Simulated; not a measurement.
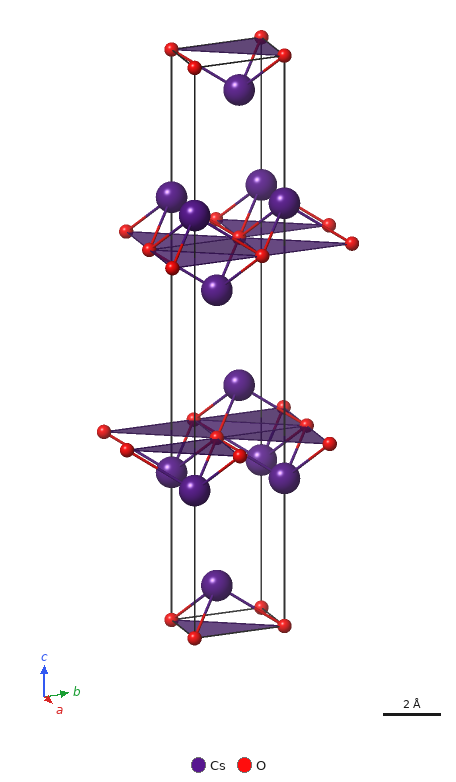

Fig. 1: The structure as given in the input (polyhedral view of the cell 3 times as large as that of the calculation, set on its symmetry axes, seen slightly off an axis; polyhedra are completed across the faces of the cell). An atom can appear more than once, as a periodic image.

## GW calculation of Cs₂O

- system: Cs₂O (R-3m, 3 atoms in the cell)
- method: DFT, PBE, plane waves, PAW, no spin polarisation

The structure derives from an entry of the Crystallography Open Database. The geometry comes from this level: r2SCAN. It belongs to a series of runs on one base structure; here: G0W0 settings.

Input
```yaml
crystal:
  lattice:
    - [2.0938251249, 1.2088704995, 6.75678232]
    - [-2.0938251249, 1.2088704995, 6.75678232]
    - [0.0, -2.417740999, 6.75678232]
  atoms:
    - { symbol: Cs, position: [0.2588436384, 0.2588436384, 0.2588436384] }
    - { symbol: Cs, position: [0.7411563616, 0.7411563616, 0.7411563616] }
    - { symbol: O, position: [0.0, 0.0, 0.0] }
kpoints:
  mp_grid: { grid: [4, 4, 4] }
hamiltonian:
  xc: pbe
scf:
  occupations: { method: fixed }
gw:
  n_empty_bands: 120
  ecut_chi: 150
  qp_bands: [v1, c1]
  qp_kpoints: band_edges
  screening: { model: contour_deformation }
```

Hardware: 4 threads of Arm Neoverse V1, 112 GiB of memory available, shared host.

Command:
```bash
dft run input.yaml --threads 4 --pin off --max-ram 3686MiB --backend cpu --events-out ev --progress --plain --runs-dir out
```

Log
```
Engine: dft, aarch64-unknown-linux-gnu
Pseudopotentials: kind: paw
Pseudopotential: Cs, paw, valence charge 9, recommended cutoff 420 eV (normal), Cs.paw
Pseudopotential: O, paw, valence charge 6, recommended cutoff 420 eV (normal), O.paw
Functional definition: PBE
  parameter kappa = 0.804
  parameter beta = 0.06672455060314922
  exchange = pbe_x(kappa = kappa, mu = beta*pi^2/3)
  correlation = pbe_c(beta = beta)
Crystal: 3 atoms, lattice volume = 102.615 Å³
Basis set: ecut = 420 eV, 1967 PW (Γ)
Bands: 16, of which v1, the nominal top of the filled ones, is band 12 counted from 1 (11 counted from 0)
Symmetry: 12 space group operations
Space group: R-3m (ITA 166), of the structure as read, at distance tolerance 4.7e-5 Å
k-points: 13 of 64
Non-local potential: Cs, projectors of the file, l = 0: 3, l = 1: 2, l = 2: 2, l = 3: 2
Non-local potential: O, projectors of the file, l = 0: 2, l = 1: 2, l = 2: 1
PAW form: soft (Blöchl's): semilocal exchange-correlation on the pseudo side does not see the compensation charge
PAW one-centre angular grid: Cs, 194 points (default); XC on 64 Gauss nodes
PAW one-centre angular grid: O, 110 points (default); XC on 64 Gauss nodes
Initial density: superposition of atomic densities (neutral atoms: chi_scale 0, normalization atom), corrected by the library's trained network
Initial wavefunctions: pseudopotential atomic-orbital guess
Functional: x = pbe(κ = 0.804, μ = 0.2195149727645171), c = pbe(β = 0.06672455060314922)
SCF iter   1: F=—  HF=-11909.404657 eV  |F-HF|=—  |Δ(HF+E_count)|=         —  Δρ=3.96e-3  dr2=2.40e-2  ethr=1.77e-3  ⟨swp⟩=6.4  Hψ=1038  notcnv=0  defer=25
preconditioner: auto → Resta (q_TF=auto, 2.142 Å⁻¹)  ε∞=3.6  [insulator: Δε(μ)=0.844 eV  Ē_g=10.076 eV  n_scr=22 (ndim 8)  ℏωp=16.4 eV  f_vac=0.074  ε∞_Penn≈3.6]
SCF iter   2: F=—  HF=-11909.402618 eV  |F-HF|=—  |Δ(HF+E_count)|=   2.04e-3  Δρ=3.76e-3  dr2=1.16e-2  ethr=9.98e-5  ⟨swp⟩=2.0  Hψ=468  notcnv=0  defer=26
SCF iter   3: F=—  HF=-11909.400735 eV  |F-HF|=—  |Δ(HF+E_count)|=   1.88e-3  Δρ=8.08e-4  dr2=1.31e-3  ethr=4.85e-5  ⟨swp⟩=2.0  Hψ=320  notcnv=0  defer=25
SCF iter   4: F=—  HF=-11909.400728 eV  |F-HF|=—  |Δ(HF+E_count)|=   7.46e-6  Δρ=2.53e-4  dr2=1.15e-4  ethr=5.47e-6  ⟨swp⟩=2.1  Hψ=379  notcnv=0  defer=26
SCF iter   5: F=—  HF=-11909.400716 eV  |F-HF|=—  |Δ(HF+E_count)|=   1.18e-5  Δρ=1.16e-4  dr2=1.96e-5  ethr=4.80e-7  ⟨swp⟩=2.4  Hψ=312  notcnv=0  defer=9
SCF iter   6: F=—  HF=-11909.400726 eV  |F-HF|=—  |Δ(HF+E_count)|=   1.03e-5  Δρ=2.07e-5  dr2=1.60e-6  ethr=8.17e-8  ⟨swp⟩=2.0  Hψ=312  notcnv=0  defer=2
SCF iter   7: F=—  HF=-11909.400728 eV  |F-HF|=—  |Δ(HF+E_count)|=   1.12e-6  Δρ=8.35e-6  dr2=2.43e-7  ethr=6.67e-9  ⟨swp⟩=2.1  Hψ=322  notcnv=0  defer=4
SCF iter   8: F=-11909.400728 eV  HF=-11909.400728 eV  |F-HF|=2.26e-9  |Δ(HF+E_count)|=   8.54e-8  Δρ=1.22e-6  dr2=2.68e-9  ethr=4.17e-10  ⟨swp⟩=5.3  Hψ=958  notcnv=0
SCF 1 converged in 8 iterations: F = -11909.400728 eV  dr2 = 2.68e-9
  greatest PAW one-centre occupation: 0.928 electrons in one spin orbital (limit 2), on the Cs atom at site 1 (counted from 0), in its partial waves of l = 0
```

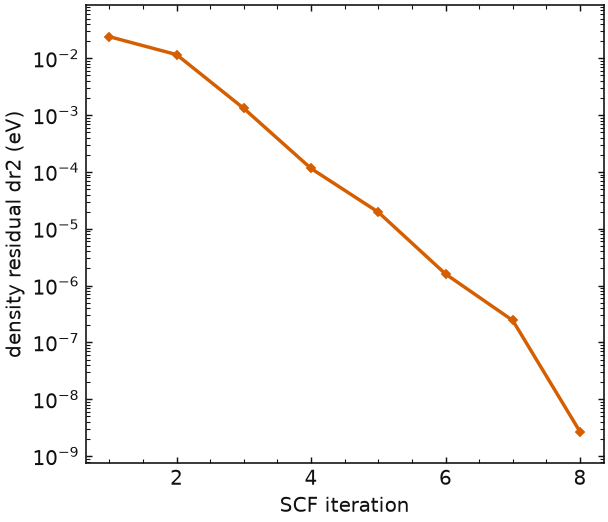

Fig. 2: Convergence of the self-consistent field: density residual dr2 against the SCF iteration. The residual falls at every step.

```
NSCF: frozen V_eff on 13 k-points
G₀W₀ screening: q 1/13
G₀W₀ screening: q 2/13 (q-point 5)
G₀W₀ screening: q 3/13 (q-point 2)
G₀W₀ screening: q 4/13
G₀W₀ screening: q 5/13 (q-point 6)
G₀W₀ screening: q 6/13 (q-point 9)
G₀W₀ screening: q 7/13 (q-point 10)
G₀W₀ screening: q 8/13 (q-point 11)
G₀W₀ screening: q 9/13 (q-point 12)
G₀W₀ screening: q 10/13 (q-point 3)
G₀W₀ screening: q 11/13 (q-point 7)
G₀W₀ screening: q 12/13 (q-point 8)
G₀W₀ screening: q 13/13
G₀W₀ self-energy: k 1/12
G₀W₀ self-energy: k 2/12
G₀W₀ self-energy: k 3/12
G₀W₀ self-energy: k 4/12
G₀W₀ self-energy: k 5/12
G₀W₀ self-energy: k 6/12
G₀W₀ self-energy: k 7/12
G₀W₀ self-energy: k 8/12
G₀W₀ self-energy: k 9/12
G₀W₀ self-energy: k 10/12
G₀W₀ self-energy: k 11/12
G₀W₀ self-energy: k 12/12
NSCF: frozen V_eff on 1 k-points
NSCF: frozen V_eff on 1 k-points
NSCF: frozen V_eff on 1 k-points
SCF converged after 8 iterations
Free energy (F): -11909.400728 eV
Harris-Foulkes:  -11909.400728 eV  (|F-HF|=2.26e-9)
Internal energy: -11909.400728 eV  (E = F + TS)
E sigma→0 (E₀):  -11909.400728 eV
Fermi energy:    6.002153 eV
--- Per-component energies (eV) ---
  E_band       = -71.738939
  E_kinetic    = 461.510431
  E_local      = -1034.540543  (includes V_loc(G=0)·N_el)
  E_nonlocal   = 108.715628
  E_hartree    = 409.659687
  E_xc         = -424.908259
  E_vxc        = -350.503472  (∫ρ·V_xc dr)
  E_paw        = -10290.820887  (= ΣΔE_a)
  E_vpaw       = -76.244420  (= ΣTr[D̂ρ^β])
  E_aug_tail   = 0.002367  (compensation charges beyond the density's cutoff)
  E_ewald      = -1139.019152
  E_smearing   = -0.000000  (= −TS)
  E_closure    = 0.000000  (closes the sum)
  Σ components = -11909.400728   (vs F -11909.400728, Δ=0.00e0)
--- Band table (eV; the first three rows and the last of 13) ---
  k-point 0: bands = ["-15.5851", "-15.2969", "-8.6587", "-2.8001", "-1.8408", "-1.8408", "-1.6745", "-1.6703", "-1.6703", "5.1374", "5.4585", "5.4585", "6.9695", "9.6576", "11.0759", "11.0759"]
  k-point 1: bands = ["-15.4729", "-15.2685", "-8.7287", "-2.7834", "-2.4126", "-2.0301", "-2.0267", "-1.7891", "-1.7702", "5.3632", "5.6371", "5.6873", "8.0318", "9.8089", "10.1267", "10.6208"]
  k-point 2: bands = ["-15.3182", "-15.2772", "-8.8142", "-2.9412", "-2.4279", "-2.3877", "-2.1876", "-2.1721", "-1.8785", "5.4907", "5.7732", "6.0022", "8.9290", "9.0813", "10.1104", "10.2029"]
  k-point 12: bands = ["-15.5338", "-15.3536", "-8.6475", "-2.2912", "-2.2796", "-1.7914", "-1.7914", "-1.7231", "-1.7231", "5.0770", "5.4702", "5.4702", "8.1204", "9.0227", "10.3453", "11.3827"]
--- G₀W₀: contour deformation, 6 samples at zero and on the imaginary axis and 1 off it, 64 q-points, 120 empty bands' worth ---
  eigenvalues of the whole cell's RPA ε∞ on this k-mesh (on a slab, of 1 + 4πα/V) = 3.9166, 4.8353, 4.8353; static W/v taken at q = 0 is 0.207769
  bands read: the sum over 132 bands ends inside a degenerate multiplet in 1 slot, whose members it reads at an even weight; the widest, k=12: bands 132 to 133 (counted from 1) at 1/2 each
  gw.qp_kpoints: band_edges: 12 of 13 stored k-points solved, in 1 pass; an edge of the gap read off the rows below is read off those points alone
    valence top: of the k-points left out ik 12 came nearest to being solved in a further pass, in band 12 (counted from 1, as in the quasiparticle table): it holds the edge there only if its correction is more favourable than any solved in that band by at least 0.532 eV; those differ by 0.044 eV
    conduction bottom: of the k-points left out ik 12 came nearest to being solved in a further pass, in band 13 (counted from 1, as in the quasiparticle table): it holds the edge there only if its correction is more favourable than any solved in that band by at least 1.151 eV; those differ by 0.150 eV
    ik  band        ε_KS         Σx   Σc(E_QP)       V_xc       Z   E_QP_lin       E_QP  E_QP is
     0    12      5.4585   -22.7499     4.8514   -17.7651  0.6247     5.3239     5.3250  root
     0    13      6.9695    -4.4221    -3.1701    -7.8322  0.7901     7.2111     7.2095  root
     1    12      5.6873   -22.6953     4.6175   -17.9143  0.6412     5.5223     5.5238  root
     1    13      8.0318    -5.7844    -3.0033    -9.1015  0.7635     8.3498     8.3456  root
     2    12      6.0022   -23.2859     4.5138   -18.6524  0.6511     5.8818     5.8824  root
     2    13      8.9290    -5.1562    -3.2157    -8.6559  0.7434     9.2167     9.2130  root
     3    12      5.6995   -22.8110     4.6531   -17.9954  0.6412     5.5357     5.5371  root
     3    13      8.2214    -6.9244    -2.7931   -10.0968  0.7498     8.6062     8.6006  root
     4    12      5.8244   -23.0807     4.6653   -18.2590  0.6446     5.6667     5.6679  root
     4    13      8.6986    -5.3662    -3.1264    -8.8254  0.7516     9.0362     9.0313  root
     5    12      5.8595   -23.3220     4.7032   -18.4797  0.6439     5.7193     5.7203  root
     5    13      8.6109    -4.3287    -3.3278    -7.9333  0.7615     8.8916     8.8877  root
     6    12      5.9128   -22.9690     4.5641   -18.2616  0.6480     5.7685     5.7695  root
     6    13      8.2858    -3.9735    -3.3445    -7.6576  0.7775     8.6295     8.6254  root
     7    12      5.4643   -22.8031     4.8668   -17.8042  0.6246     5.3312     5.3322  root
     7    13      7.4230    -5.1472    -3.0782    -8.5019  0.7773     7.7020     7.6995  root
     8    12      5.7432   -23.1020     4.6842   -18.2774  0.6406     5.6018     5.6029  root
     8    13      7.9441    -4.4004    -3.2784    -7.9408  0.7744     8.2087     8.2061  root
     9    12      5.9330   -22.8143     4.4734   -18.2004  0.6503     5.7915     5.7925  root
     9    13      8.5864    -4.4860    -3.3040    -8.1176  0.7647     8.9191     8.9139  root
    10    12      5.7323   -22.9654     4.6698   -18.1451  0.6412     5.5805     5.5818  root
    10    13      8.1810    -5.8398    -2.9882    -9.1581  0.7575     8.5154     8.5110  root
    11    12      5.8772   -23.2534     4.5787   -18.5512  0.6464     5.7529     5.7537  root
    11    13      8.7581    -6.1125    -2.9925    -9.4950  0.7457     9.1546     9.1481  root
```

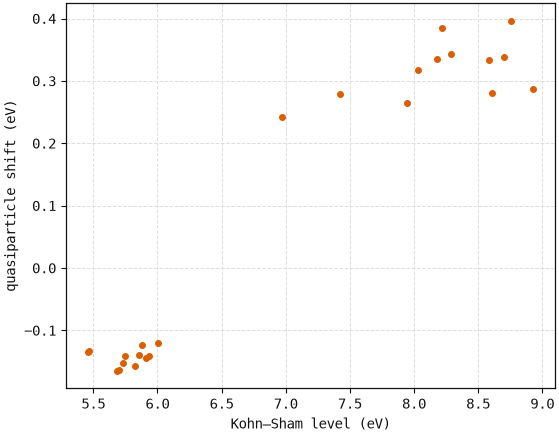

Fig. 3: Quasiparticle corrections (linearised) against the Kohn–Sham levels, for the bands and k-points computed. On this mesh the gap goes from 0.97 to 1.33 eV.

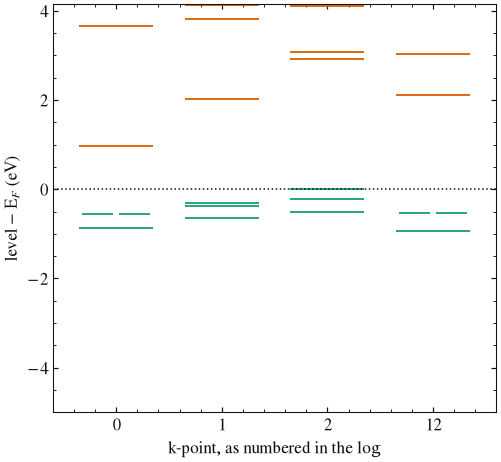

Fig. 4: Kohn–Sham levels near the Fermi level (dotted) at the few k-points that the log prints; levels within 0.02 eV of each other stand side by side. Among these points the highest filled and lowest empty levels are 0.97 eV apart, which is the gap on the mesh.

Key numbers

- outcome: converged
- space group (tolerance 0.01 Å): R-3m (166)
- electrons treated: 24
- free energy: −11909.4007 eV
- Fermi energy: 6.002 eV
- gap on the k-point mesh: 0.97 eV
- quasiparticle gap on the mesh: 1.33 eV
- wall time: 55 s (CPU time 3.5 min)
- peak memory: 0.7 GiB

Remarks

Settings chosen away from the usual ones: G0W0 settings. The GW levels are not extrapolated in basis or mesh.
